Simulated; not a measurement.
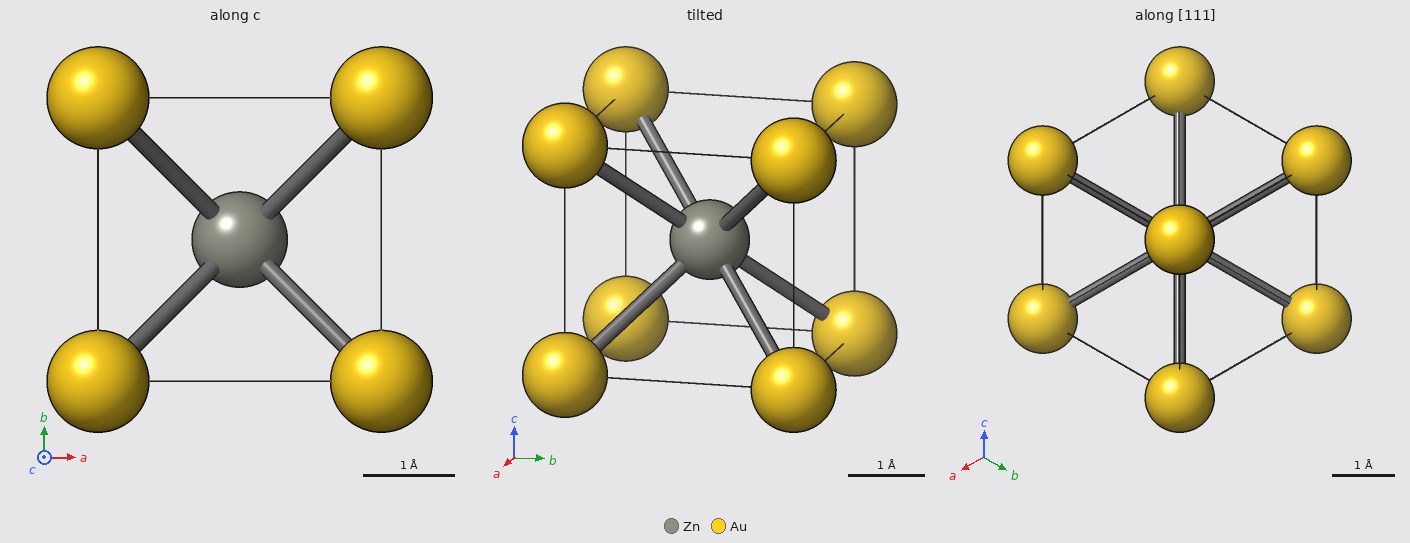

Ball-and-stick representation of a periodic structure, projected along the c axis, slightly off an axis and along [111]. The conventional unit cell is drawn as a box.

Pairs joined by sticks: Au–Zn up to 3.05 Å (cut-off distances).

**What is the chemical formula?**

ZnAu. The cell holds 1 Zn, 1 Au, counting shared atoms by their share.

**Name the space group.**

Pm-3m (No. 221), with Zn on 1b and Au on 1a.

**Name the structure type.**

Caesium chloride (CsCl, B2) type.

**What is Zn bonded to?**

Eight Au in a cubic arrangement at about 2.7 Å.

Its origin is a structure as deposited in the Crystallography Open Database. Earlier steps of the study may have refined or changed the cell and positions. It was the input of a calculation with the program.

At this level of theory the cell isn't at rest (compressed, at 5 GPa), so its distances can differ from those at equilibrium, the more so the softer the solid.

Time and hardware: a run of the PBE single point behind this (2 atoms in its input) needed 1 s (wall time) on one thread of Arm Neoverse V1. The host was shared, so the time is rough. The program was a development build.
